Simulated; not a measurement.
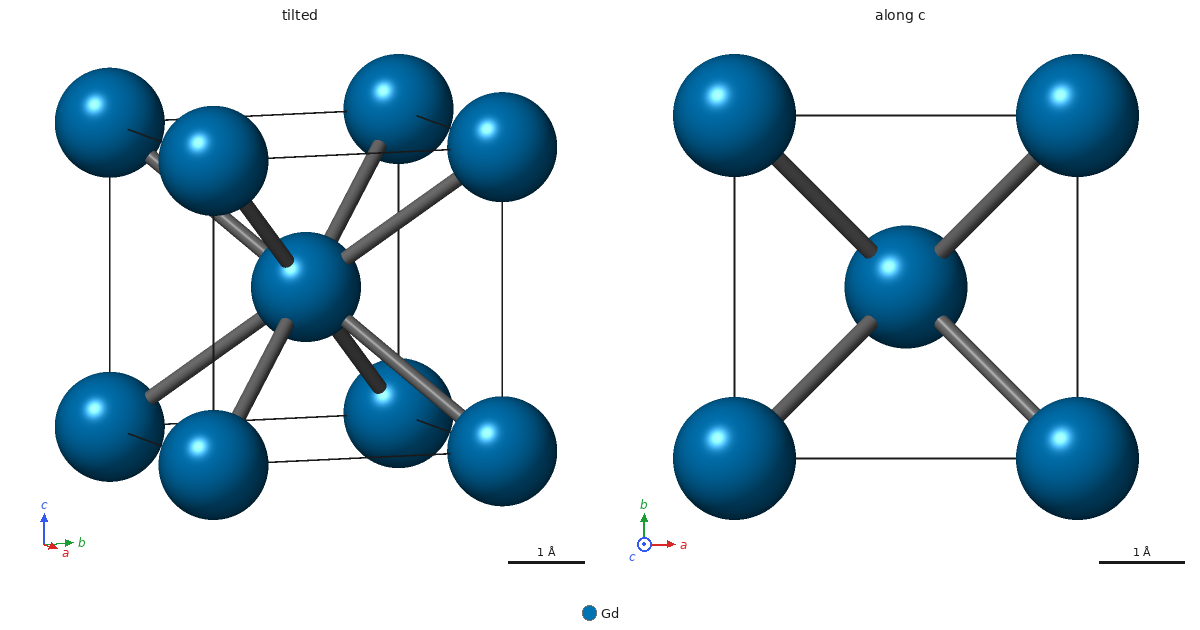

An orthographic ball-and-stick view of the structure, slightly off an axis and along the c axis. Lines trace the edges of the conventional unit cell. Cell: a = 4.07 Å, b = 4.07 Å, c = 4.07 Å, α = 90.00°, β = 90.00°, γ = 90.00°.

Where the cell comes from: a structure as deposited in the Crystallography Open Database, scaled to 101.4 % of the listed volume. No relaxation was applied. It was run through an electronic-structure code as a DFT input.

> Describe the arrangement of the atoms.

The element is gadolinium. The atoms follow space group Im-3m (No. 229); the Bravais lattice is body-centred cubic. The arrangement is known as body-centred cubic (W type). The cell holds two atoms. The Gd atoms are each bonded to eight Gd in a cubic arrangement at about 3.5 Å. The bonds build a three-dimensional framework.

Setup: unnamed code, DFT, PAW plane waves, PBE+U; a cutoff energy of 420 eV, k-points about 0.27 Å⁻¹ apart, cold smearing of 0.15 eV, U_eff = 3.57 eV on Gd f, collinear spins.

> Which atoms carry magnetic moments in this run, and how do they order?

The state reached is ferromagnetic. Sizes: Gd 7.5 μB; net moment 15.8 μB in the run's cell of 2 atoms.

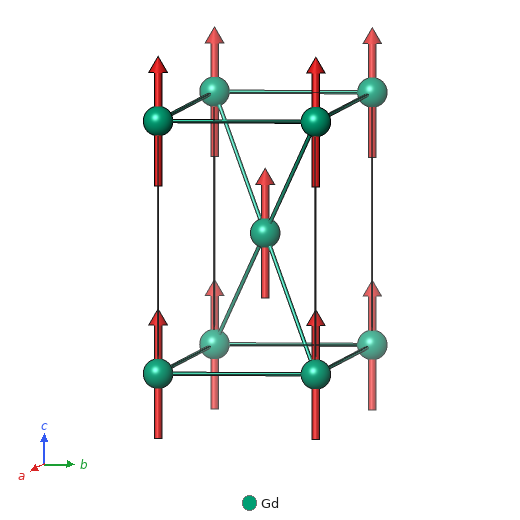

Site moments above 0.25 μB as arrows, small induced ones on non-metal atoms left out (red along the largest or up, blue against, purple across). The run's cell of 2 atoms is drawn in a reduced setting, so axes and origin can differ from the first picture.

> What does the calculation say: metal or gapped?

No gap: in this calculation bands cross the Fermi level.

> Has the structure come to rest?

Yes. All forces vanish to within 0.01 eV/Å. The pressure is -0.2 GPa, so the cell would contract.

Timing: the run behind this (2 atoms in its input) took 56 s of wall time on one thread (processor not recorded). Command: `dft run input.yaml --threads 1 --pin off --max-ram 2560MiB --backend cpu --events-out ev --progress --plain --runs-dir out`. The program was a development build.
